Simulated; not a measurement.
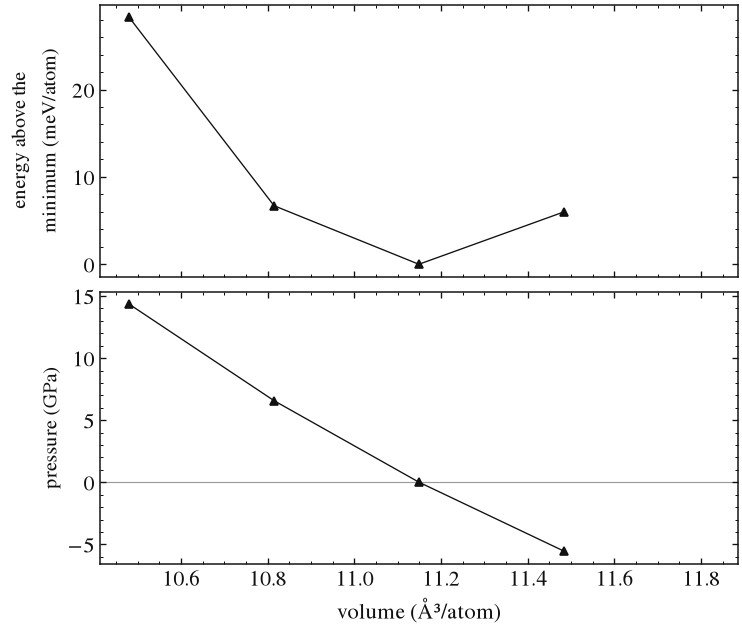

Plotted: energy above the minimum and pressure against volume for SiNi, space group P2_13 (No. 198).

Cell as given: a = 4.468 Å, b = 4.468 Å, c = 4.468 Å, α = 90.00°, β = 90.00°, γ = 90.00°; 8 atoms.

Computed with an electronic-structure code: third-order Birch-Murnaghan fit to density functional energies at scaled volumes of the given relaxed cell, shape and atoms relaxed at each volume (as far as symmetry leaves them free); energies count from the fitted minimum; plane waves with PAW datasets, Γ-centred k mesh. Level: PBEsol, no spin polarisation.

- wave cutoff: 420 eV
- k mesh: 8×8×8
- occupations: Gaussian
- smearing width: 0.1 eV

The point at volume 11.818 Å³/atom is left out of the plot. What does the calculation give there?

| volume (Å³/atom) | energy above the minimum (meV/atom) | pressure (GPa) |
| --- | --- | --- |
| 11.818 | 22.5 | −10.15 |

Caveats: no spin polarisation, a magnetic state may lie lower.

Timing: 5 of the runs behind this (inputs of 8 atoms) took 21 to 62 s of wall time each (median 50 s), on 2 threads of AMD EPYC 7R43 (Zen 3) or Intel Xeon 6975P-C (Granite Rapids). The hosts were shared, and the program was a development build.
